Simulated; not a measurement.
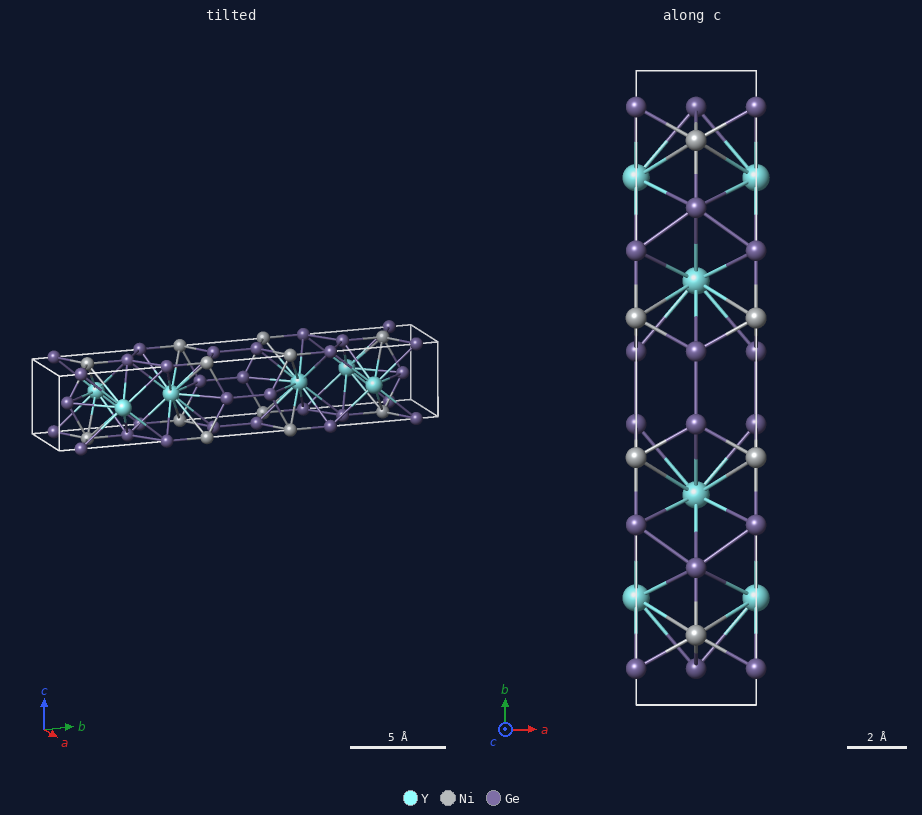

This ball-and-stick model is shown slightly off an axis and along the c axis. Thin lines show the conventional unit cell, with boundary atoms drawn in all their periodic places.

Lattice: a = 4.07 Å, b = 21.51 Å, c = 4.09 Å, α = 90.00°, β = 90.00°, γ = 90.00°.

What composition does the cell have?

Answer. YNiGe₃. The cell holds 4 Y, 4 Ni, 12 Ge, counting shared atoms by their share.

What are the crystal system and the lattice centring?

Answer. Base-centred orthorhombic.

Which space group does it belong to?

Answer. Cmmm (No. 65), with Y on 4j, Ni on 4i, Ge on 4i, Ge on 4i and Ge on 4j.

What is Y bonded to?

Answer. Ten Ge and four Ni (about 3.1 to 3.2 Å to Ge, 3.1 Å to Ni).

The structure was taken from a structure listed in the Materials Project. Earlier steps of the study, as a rule a relaxation of our own, may have changed the cell and positions, so they can lie some per cent off the listed ones. It was run through an electronic-structure code as a DFT input.

The r2SCAN single point behind this (10 atoms in its input) took 4.3 min of wall time on 2 threads of Intel Xeon at 2.5 GHz (Skylake/Cascade Lake), with a peak memory of 1.3 GiB. The host was shared, so the time is rough. The program was a development build.
